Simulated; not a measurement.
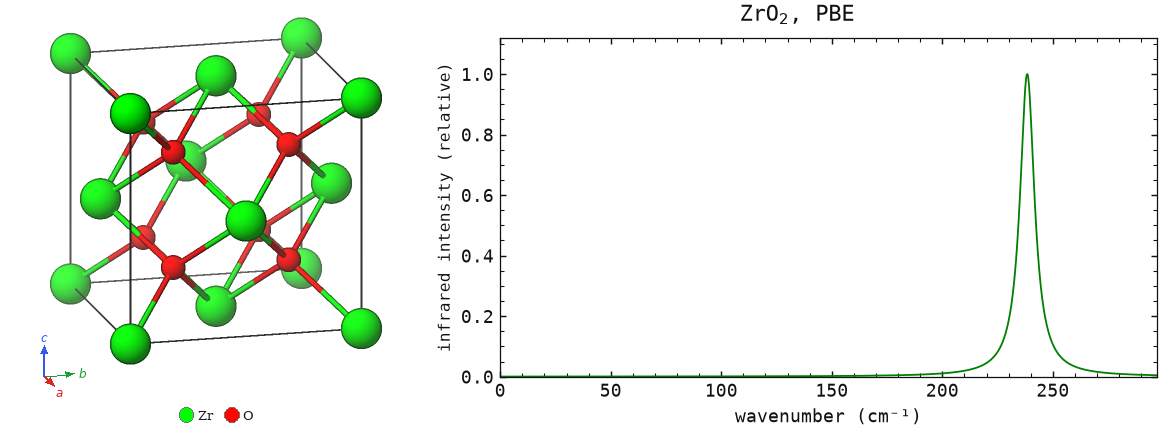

Figure. Infrared spectrum of the zone-centre phonons for ZrO₂, space group Fm-3m (No. 225). Lines are broadened by Lorentzians of 8 cm⁻¹ full width; the spectrum is scaled to its strongest line. These are zero-field (TO) frequencies; inactive modes don't show. The conventional cell is drawn beside the plot.

The strongest infrared line is at 238.4 cm⁻¹, the only infrared-active level.

How it was computed, with an electronic-structure code: infrared-active and silent optical phonons at the zone centre of an insulator with atoms at rest in the given cell, intensity summed over the level, zero macroscopic field, imaginary frequencies are negative; PAW. Level: PBE, no spin polarisation.

wave cutoff 420 eV; k mesh 8×8×8; occupations fixed; pressure 4 GPa.

Structure:
```yaml
crystal:
  lattice:
    - [0.00000, 2.54404, 2.54404]
    - [2.54404, 0.00000, 2.54404]
    - [2.54404, 2.54404, 0.00000]
  atoms:
    - { symbol: Zr, position: [0.00000, 0.00000, 0.00000] }
    - { symbol: O, position: [0.25000, 0.25000, 0.25000] }
    - { symbol: O, position: [0.75000, 0.75000, 0.75000] }
```

Run time: the PBE phonon run behind this took 8.7 s (wall time) on one thread of AMD EPYC 9R45 (Zen 5), with a peak memory of 0.58 GiB. Launch command: `dft run input.yaml --threads 1 --pin off --max-ram 3072MiB --backend cpu --events-out ev --progress --plain --runs-dir out`. The host was shared with other jobs. The program was a development build.
